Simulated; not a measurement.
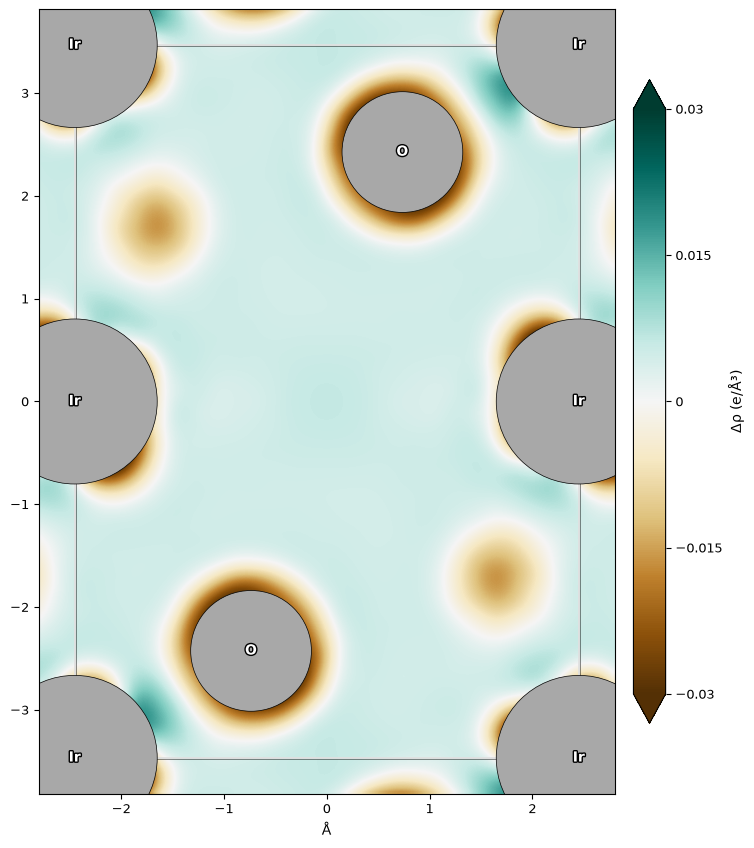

IrO2. Difference of the valence pseudo-densities of two functionals at the same geometry, on the (011) plane of the calculation cell: LDA less REVPBE.

Space group Pa-3; a structure from a database of computed crystals, not necessarily the ambient phase.

Both computed with an electronic-structure code (plane waves, PAW), on the same k-point mesh. Grey discs cover the atomic cores.

Where does the change of functional move the electrons?

Against REVPBE, LDA gives more density around Ir (+0.005 e/Å³ on average at 1.0 Å from the nucleus), less density around O (−0.009 e/Å³ on average at 0.7 Å from the nucleus), more density in the space between the atoms (+0.005 e/Å³ on average) and a change of +0.011 e/Å³ at the midpoint of Ir–O.

Of two timed runs behind this (inputs of 12 atoms), the shorter took 7.8 s of wall time and the longer 9.8 s, on 4 threads of AMD EPYC 7R43 (Zen 3) or Intel Xeon Platinum 8259CL (Skylake/Cascade Lake). The hosts were shared, and the program was a development build.
